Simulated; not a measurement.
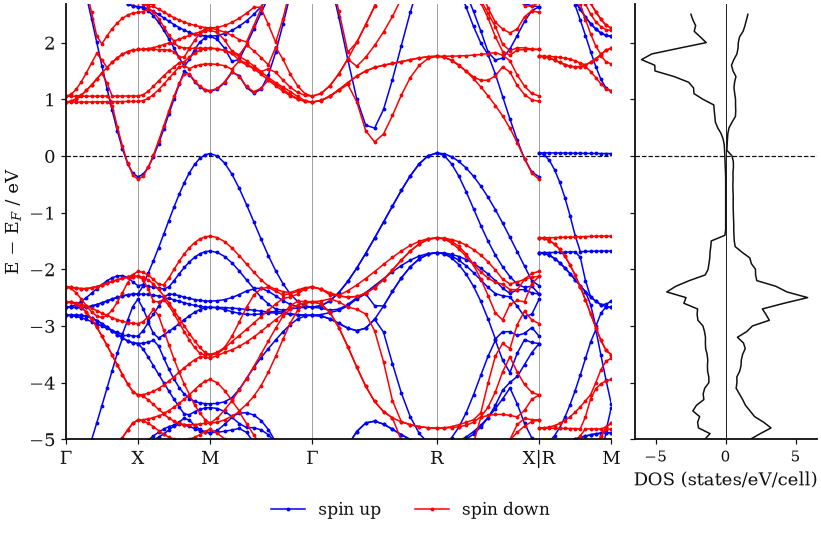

Band structure and density of states. Energies are counted from the Fermi level. Spin-down states are drawn negative.

**Which system does the plot belong to?**
A. MgO₂, space group R-3m (No. 166), 3 atoms in the cell; LDA
B. MgO, space group Fm-3m (No. 225), 2 atoms in the cell; r2SCAN
C. HfO₂, space group Fm-3m (No. 225), 3 atoms in the cell; PBE+SOC
D. FeBiO₃, space group Pm-3m, 5 atoms in the cell; PBE+U

D. A metal: bands cross the Fermi level along this path. At Γ the nearest levels lie 2.31 eV below and 0.95 eV above the Fermi level. A simple cubic lattice: the path Γ–X–M–Γ–R–X|R–M runs through the special points of its Brillouin zone. The two spin channels differ: the cell has a net moment of 5.0 μB, with spin up in the majority.

Method: DFT PBE+U, scalar-relativistic, plane waves, PAW, Ueff = 5.3 eV on Fe d, spin-polarised, 12×12×12 k mesh, 420 eV cutoff.

The run may have settled in a state above the lowest, so this need not be the ground state. Spin-orbit coupling is left out, which matters for Bi.

Timing: 4 timed runs behind this (inputs of 2 to 5 atoms) needed 10 s to 2.5 min of wall time each, on one thread of various Arm Neoverse and Intel Xeon processors. Of these: PBE single point with spin-orbit coupling, 10 s; LDA single point, 25 s. This isn't a like-for-like benchmark. The hosts were shared with other jobs. The program was a development build.
